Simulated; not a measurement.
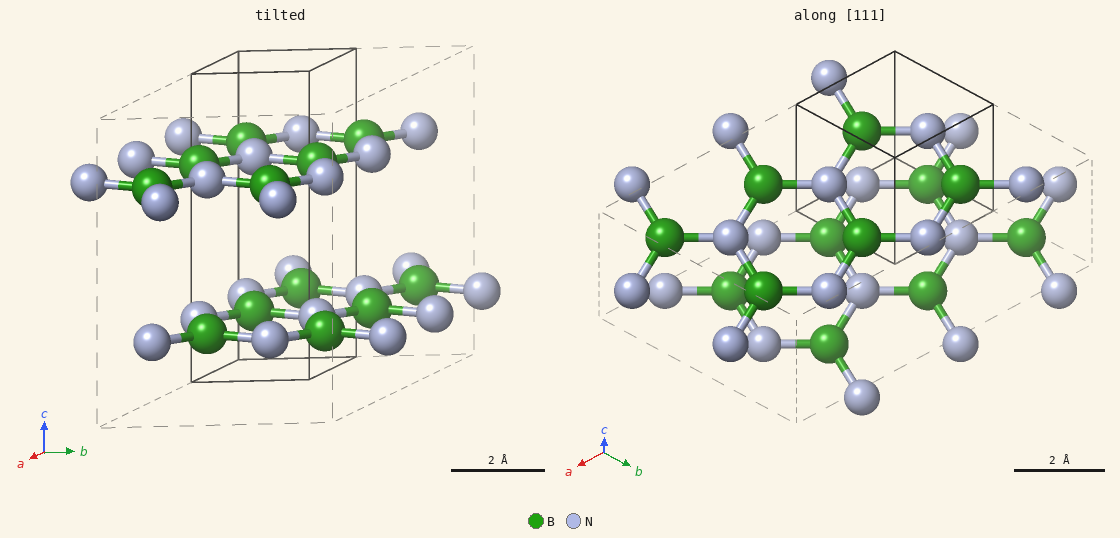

This ball-and-stick model is shown slightly off an axis and along [111]. A block of 3×2×1 cells is shown, with one conventional unit cell in solid outline. A few atoms beyond the faces are included.

What structure is drawn here?

- The structure is one of BN.
- It is primitive hexagonal, space group P6_3/mmc (No. 194).
- In the cell are 2 B, 2 N, which makes 2 formula units.
- B is coordinated by three N in a trigonal planar arrangement at about 1.5 Å. Each N atom is coordinated by three B in a trigonal planar arrangement at about 1.5 Å.
- The contacts within bonding distance build BN layers parallel to (001).

It goes back to a structure as deposited in the Crystallography Open Database. The cell was then strained or its atoms displaced on purpose. A calculation with the program used it as input.

At this level of theory the cell isn't at rest (stretched, at -10 GPa), so its distances can differ from those at equilibrium, the more so the softer the solid.

The run behind this (4 atoms in its input) needed 2.1 s (wall time) on one thread of Arm Neoverse V1, with a peak memory of 0.3 GiB. The host was shared, so the time is rough. The program was a development build.
